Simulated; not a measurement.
Input file:

```
crystal:
  lattice:
    - [4.8265176369, 4.8283676022, 6.4763333159]
    - [4.8265176369, -4.8283676022, -6.4763333159]
    - [-4.8265176369, 4.8283676022, -6.4763333159]
  atoms:
    - { symbol: Si, position: [0.5, 0.875, 0.875], spin: 0.143 }
    - { symbol: Sn, position: [0.5, 0.6301336581, 0.6301336581] }
    - { symbol: Sn, position: [0.5, 0.375, 0.375] }
    - { symbol: Sn, position: [0.5, 0.1198663419, 0.1198663419] }
    - { symbol: Sn, position: [0.0, 0.375, 0.875] }
    - { symbol: Sn, position: [0.0, 0.124998983, 0.624998983] }
    - { symbol: Sn, position: [0.0, 0.875, 0.375] }
    - { symbol: Sn, position: [0.0, 0.625001017, 0.125001017] }
    - { symbol: Sn, position: [-0.00483661, 0.2460898874, 0.2460877801] }
    - { symbol: Sn, position: [-0.00483661, -0.0009243901, -0.0009264973] }
    - { symbol: Sn, position: [0.00483661, 0.7509243901, 0.7509264973] }
    - { symbol: Sn, position: [0.00483661, 0.5039101126, 0.5039122199] }
    - { symbol: Sn, position: [0.4999995493, 0.754927367, 0.2424599202] }
    - { symbol: Sn, position: [0.4999995493, 0.5075396292, -0.0049278177] }
    - { symbol: Sn, position: [0.5000004507, 0.2424603708, 0.7549278177] }
    - { symbol: Sn, position: [0.5000004507, -0.004927367, 0.5075400798] }
    - { symbol: O, position: [0.3201538744, 0.894373626, 0.8944178364], spin: 0.143 }
    - { symbol: O, position: [0.3201538744, 0.675736038, 0.6757802485], spin: 0.143 }
    - { symbol: O, position: [0.3064658078, 0.4049810603, 0.4050232831] }
    - { symbol: O, position: [0.3064658078, 0.1514425247, 0.1514847475] }
    - { symbol: O, position: [0.80677472, 0.4003508879, 0.906509827] }
    - { symbol: O, position: [0.80677472, 0.150264893, 0.656423832] }
    - { symbol: O, position: [0.8067725961, 0.9064675555, 0.4003867979] }
    - { symbol: O, position: [0.8067725961, 0.6563857983, 0.1503050407] }
    - { symbol: O, position: [0.4999831407, 0.0145482336, 0.7354349071], spin: 0.143 }
    - { symbol: O, position: [0.4999517618, 0.7765834313, 0.47032281] }
    - { symbol: O, position: [0.4999606579, 0.5333501759, 0.216610482] }
    - { symbol: O, position: [0.4999517618, 0.2796289518, 0.9733683305] }
    - { symbol: O, position: [0.9920179223, 0.5236934013, 0.718324521] }
    - { symbol: O, position: [0.9999711974, 0.2792529132, 0.4707204911] }
    - { symbol: O, position: [1.0078789114, 0.0316276798, 0.2262512316] }
    - { symbol: O, position: [0.9999711974, 0.7792507063, 0.9707182842] }
    - { symbol: O, position: [0.5000168593, 0.7354517664, 0.0145650929], spin: 0.143 }
    - { symbol: O, position: [0.5000482382, 0.4703710482, 0.7766316695] }
    - { symbol: O, position: [0.5000393421, 0.2166498241, 0.533389518] }
    - { symbol: O, position: [0.5000482382, 0.9734165687, 0.27967719] }
    - { symbol: O, position: [0.0079820777, 0.2263065987, 0.031675479] }
    - { symbol: O, position: [2.88026e-05, 0.9707492937, 0.7792817158] }
    - { symbol: O, position: [-0.0078789114, 0.7183723202, 0.5237487684] }
    - { symbol: O, position: [2.88026e-05, 0.4707470868, 0.2792795089] }
    - { symbol: O, position: [0.6798461256, 0.074263962, 0.0742197515], spin: 0.143 }
    - { symbol: O, position: [0.6798461256, 0.855626374, 0.8555821636], spin: 0.143 }
    - { symbol: O, position: [0.6935341922, 0.5985574753, 0.5985152525] }
    - { symbol: O, position: [0.6935341922, 0.3450189397, 0.3449767169] }
    - { symbol: O, position: [0.19322528, 0.599735107, 0.093576168] }
    - { symbol: O, position: [0.19322528, 0.3496491121, 0.843490173] }
    - { symbol: O, position: [0.1932274039, 0.0936142017, 0.5996949593] }
    - { symbol: O, position: [0.1932274039, 0.8435324445, 0.3496132021] }
  host:
    lattice:
      - [4.8265176369, 0.0, 0.0]
      - [0.0, 4.8283676022, 0.0]
      - [0.0, 0.0, 3.238166658]
    atoms:
      - { symbol: Sn, position: [0.5, 0.5, 0.5] }
      - { symbol: Sn, position: [0.0, 0.0, 0.0] }
      - { symbol: O, position: [0.3064962475, 0.3066616297, 0.0] }
      - { symbol: O, position: [0.8064962475, 0.1933383703, 0.5] }
      - { symbol: O, position: [0.1935037525, 0.8066616297, 0.5] }
      - { symbol: O, position: [0.6935037525, 0.6933383703, 0.0] }
total_charge: 1
basis:
  ecutwfc: 420
  xc_grid: 2
kpoints:
  mp_grid: { grid: [2, 2, 2], shift: [0.5, 0.5, 0.5] }
hamiltonian:
  xc: pbe
scf:
  occupations: { method: gaussian, width: 0.01 }
output:
  forces: true
  stress: false
  eigenvalues: true
  populations: true
  charged_corrections:
    defect_position: [0.5, 0.875, 0.875]
    epsilon: [[14.0283, 0.0, 0.0], [0.0, 14.0284, 0.0], [0.0, 0.0, 10.8953]]
  write_density: true
  write_potential: true
  elf: true
  volumetric_format: npy
magnetization:
  spin_polarized: true
relax:
  adjacent_minimum: "off"
  f_tol: 0.025
  max_steps: 45
```

Launched as:

```sh
dft run input.yaml --threads 4 --pin off --max-ram 6144MiB --backend cpu --events-out ev --progress --plain --runs-dir out
```

The fields are those of the relaxed geometry.

Spin-polarised.

All numbers below come from DFT PBE, scalar-relativistic, plane waves, PAW.

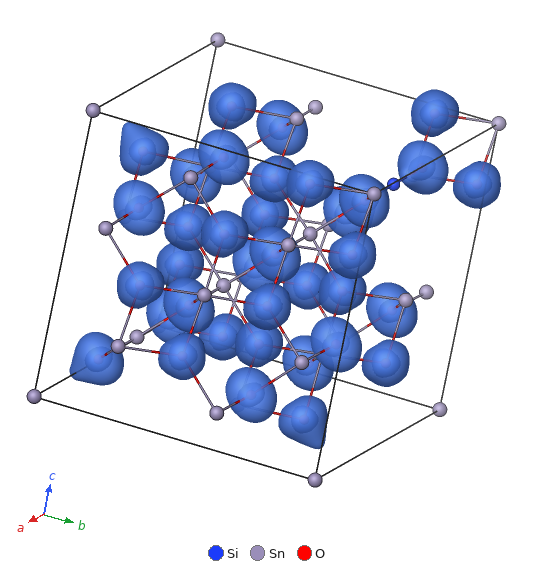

SiSn15O32 (cell charge +1, with a compensating background) (cell with a defect). Isosurface of the ELF at 0.75 (blue), seen slightly off an axis. Core shells and regions of very low density are left out. Sticks mark near contacts.

In a PAW calculation such maps are meaningful between the atoms, not at the nuclei.

Describe the localisation domains.

Answer. At this value the surface marks out six regions on O in which the atom's valence shell and bonds are merged and 26 regions wrapped around O (the valence shell of each), counted in one cell of 48 atoms. Regions shared between cells count once. Profiles from the grid: Si–O (1.86 Å): the ELF peaks at about 0.85 between the atoms. Sn–O (2.07 Å): the ELF peaks at about 0.80 in the valence shell of O, 0.6 Å from its nucleus, and is about 0.25 at the midpoint (no shared electron pair shows on this line).

Run time: a run of the PBE relaxation behind this (48 atoms in its input) took 3 min (wall time) on 4 threads of Intel Xeon Platinum 8488C (Sapphire Rapids), with a peak memory of 3.2 GiB. The machine was shared, and the program was a development build.
